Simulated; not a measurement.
System: CS$_{2}$, space group Cmce (No. 64), 6 atoms in the primitive cell.

Space group Cmce (No. 64). a = 7.292 Å, b = 5.989 Å, c = 9.851 Å, α = 90.00°, β = 90.00°, γ = 90.00°
```tsv
atom	site	symmetry	x	y	z
S	8f	m..	0.5000	0.3185	0.8869
C	4a	2/m..	0.5000	0.0000	0.5000
```

PBEsol, built-in PAW, no spin polarisation, no spin-orbit coupling, 6×6×3 k mesh, 420 eV cutoff, Fermi-Dirac smearing of 0.05 eV.

What will the band structure and density of states look like? The path is Γ–X–S–R–A–Z–Γ–Y–X1–A1–T–Y|Z–T.

The material is gapped. The gap along this path is 3.41 eV and direct: both edges lie at Y. At Γ the lowest conduction band lies only 0.05 eV higher. At X the top valence band lies only 0.02 eV lower. The top valence level at Y is a single band, not degenerate (spin aside). The top valence band spans 0.3 eV and the lowest conduction band 0.3 eV. The direct gaps are 3.43 eV at X, 3.99 eV at A1 and 3.59 eV at R.

The PAW data sets were made with another functional. LDA, GGA and most meta-GGA functionals understate gaps. The cell comes from a database of computed structures, and whether it is the stable form of this composition wasn't checked. In reduced coordinates of the cell that was run, X is (0.419, −0.419, 0), S is (0, −0.5, 0), R is (0, −0.5, −0.5), A is (0.419, −0.419, −0.5), Z is (0, 0, −0.5), Y is (−0.5, −0.5, 0), X1 is (−0.419, −0.581, 0), A1 is (−0.419, −0.581, −0.5) and T is (−0.5, −0.5, −0.5).

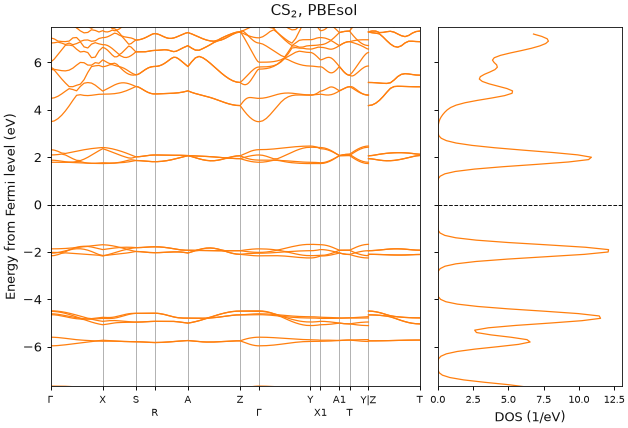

Band structure and density of states. Energies are counted from the Fermi level. The DOS curve is built from the levels of the k mesh with Gaussians 0.55 eV wide, which also blur the band edges; ripples of that width can come from the mesh.

Cost: the PBEsol band structure behind this (6 atoms in its input) took 29 s (wall time) on 2 threads of Arm Neoverse V1, with a peak memory of 0.75 GiB. The command was `dft run input.yaml --threads 2 --pin off --max-ram 5632MiB --backend cpu --events-out ev --progress --plain --runs-dir out`. The host was shared, and the program was a development build.
